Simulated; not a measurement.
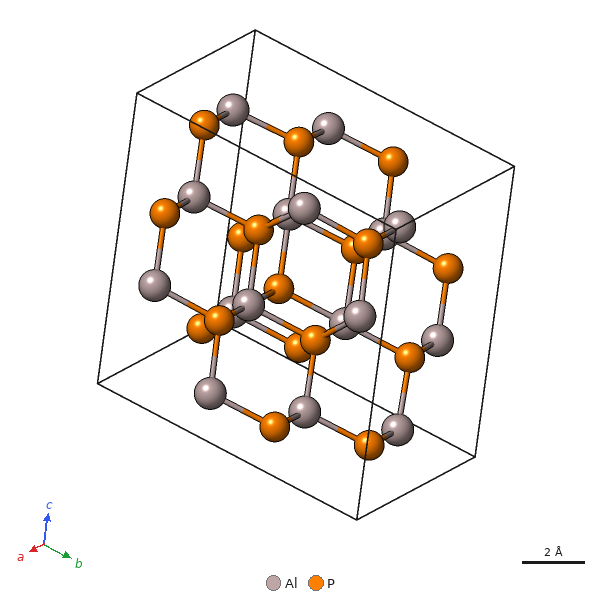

A ball-and-stick rendering, viewed slightly off an axis. Thin lines show the supercell, with boundary atoms drawn in all their periodic places. The host is AlP, in a cell of 32 sites, and the cell is neutral.

Describe the defect.

Answer. An interstitial phosphorus atom. It is bonded to four Al in a tetrahedral arrangement at about 2.4 Å.

Computational set-up: DFT PBE, scalar-relativistic, plane waves, PAW, a 420 eV plane-wave basis, Brillouin-zone sampling on a 2×2×2 mesh, Gaussian smearing of 0.01 eV, collinear spins.

Is a magnetic moment found?

Answer. Yes, a net moment of 3.0 μB per cell in this solution.

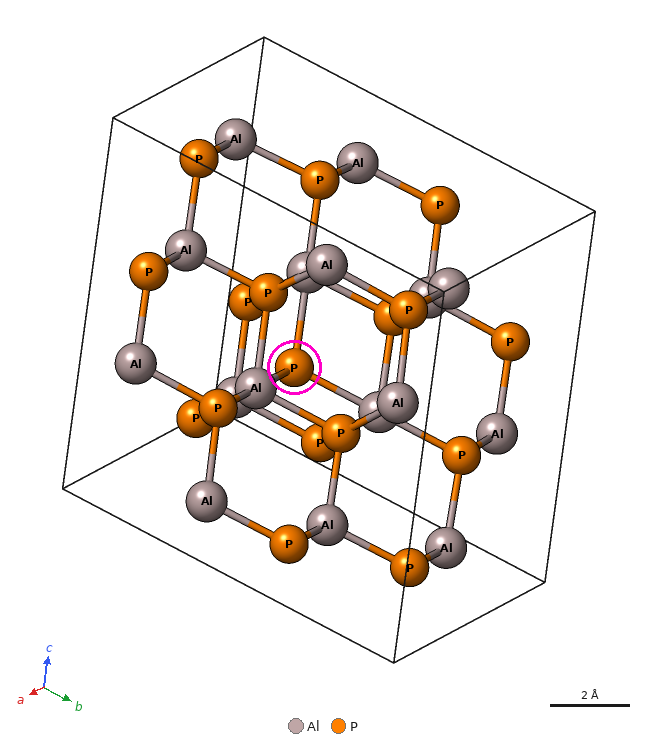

The same cell with a ring at the defect's site.

The atoms were relaxed in the host's cell with the program, DFT PBE, scalar-relativistic, plane waves, PAW.

Timing: the PBE relaxation behind this (33 atoms in its input) took 78 s of wall time on 4 threads of Intel Xeon 6975P-C (Granite Rapids), with a peak memory of 1.8 GiB. The machine was shared, so the time is rough. The program was a development build.
